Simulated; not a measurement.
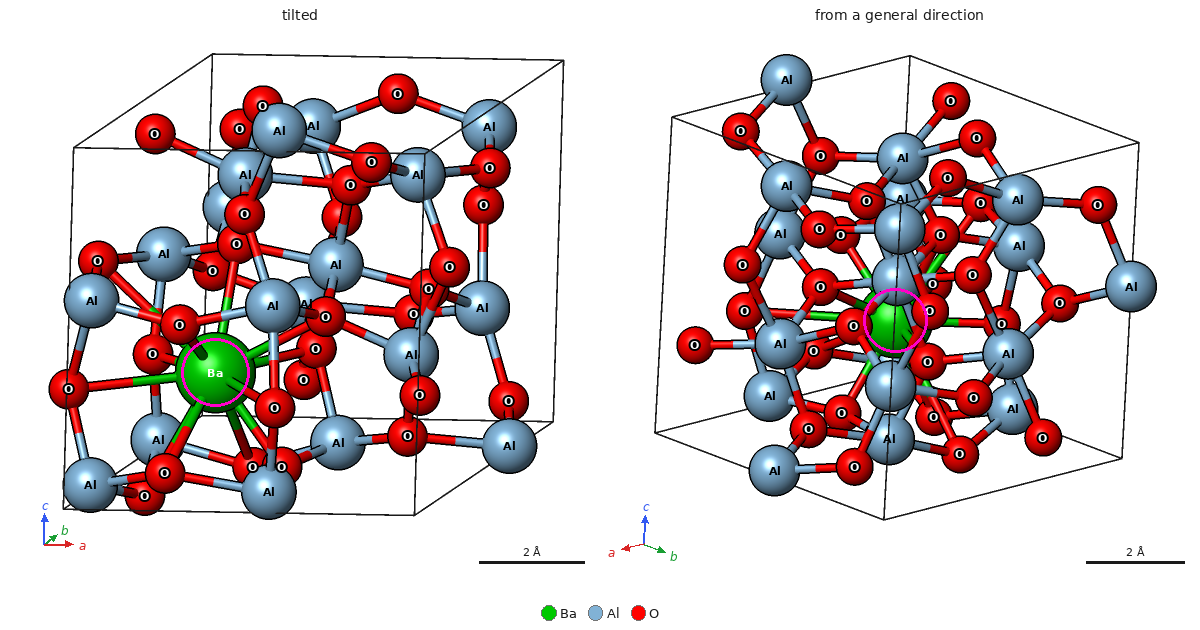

Shown here is a ball-and-stick view of the crystal, taken slightly off an axis and from a general direction. The supercell is drawn as a box. The host is Al$_{2}$O$_{3}$, in a cell of 40 sites, and the cell is neutral. A ring marks the defect's site.

Q: What defect is present?

A: Barium on an aluminium site (a substitutional impurity). It is bonded to twelve O at about 2.2 to 3.1 Å. Some metal-metal contacts may not be counted.

Results below were computed with DFT PBE, scalar-relativistic, plane waves, PAW; the settings were plane waves up to 420 eV, a 2×2×2 sampling of the Brillouin zone, Gaussian smearing of 0.02 eV, collinear spins.

Q: Does the cell have a net magnetic moment?

A: Yes, a net moment of 1.0 μB per cell in this solution.

The atoms were relaxed in the host's cell with DFT PBE, scalar-relativistic, plane waves, PAW.

The PBE relaxation behind this (40 atoms in its input) took 44 s of wall time on 8 threads of Arm Neoverse V2, with a peak memory of 1.2 GiB. The machine was shared, so the time is rough. The program was a development build.
